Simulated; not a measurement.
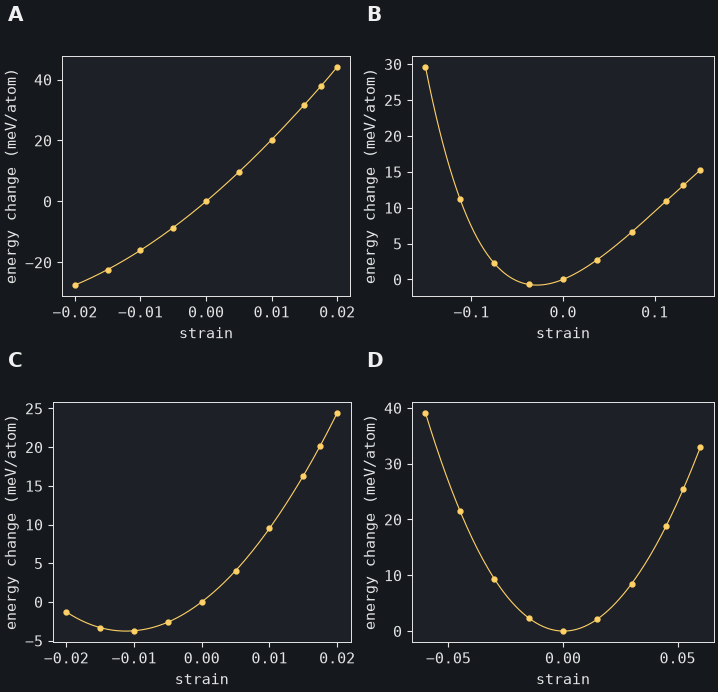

Each panel shows the energy change against strain for one of these solids: AlGaN₂, P-4m2 (No. 115), 10.9 Å³/atom, strain pattern [1, 1, 0, 0, 0, 0]; C, R-3m (No. 166), 8.7 Å³/atom, strain pattern [0, 0, 1, 0, 0, 0]; CaF₂, P4/mmm (No. 123), 12.8 Å³/atom, strain pattern [0, 0, 1, 0, 0, 0]; Cu, Fm-3m (No. 225), 11.8 Å³/atom, strain pattern [1, 1, 0, 0, 0, 0].

Computed with an electronic-structure code: homogeneous strain of a crystal along one Voigt pattern with engineering shear, fractional coordinates fixed, by plane-wave density functional theory with PAW datasets, free energies less that of the undisturbed cell, pressure positive in compression; scalar-relativistic. Level: LDA, no spin polarisation.

**Match the panels to the solids.**

A is Cu (energy change from −27.46 meV/atom to 44.13 meV/atom); B is C (energy change from −0.69 meV/atom to 29.60 meV/atom); C is AlGaN₂ (energy change from −3.73 meV/atom to 24.41 meV/atom); D is CaF₂ (energy change from 0.00 meV/atom to 39.09 meV/atom).

For AlGaN₂, limits of the calculation: reference crystal is not relaxed.

For C, limits of the calculation: reference crystal is not relaxed.

For Cu, limits of the calculation: cutoff under the advised one; reference crystal is not relaxed.

Run times: 40 of the runs behind this (LDA single point) took 1.6 to 18 s of wall time each (median 7.6 s), on one thread of various AMD EPYC and Intel Xeon processors. Launch command: `dft run input.yaml --threads 1 --pin off --max-ram 2560MiB --backend cpu --events-out ev --progress --plain --runs-dir out`. The hosts were shared, and the program was a development build.
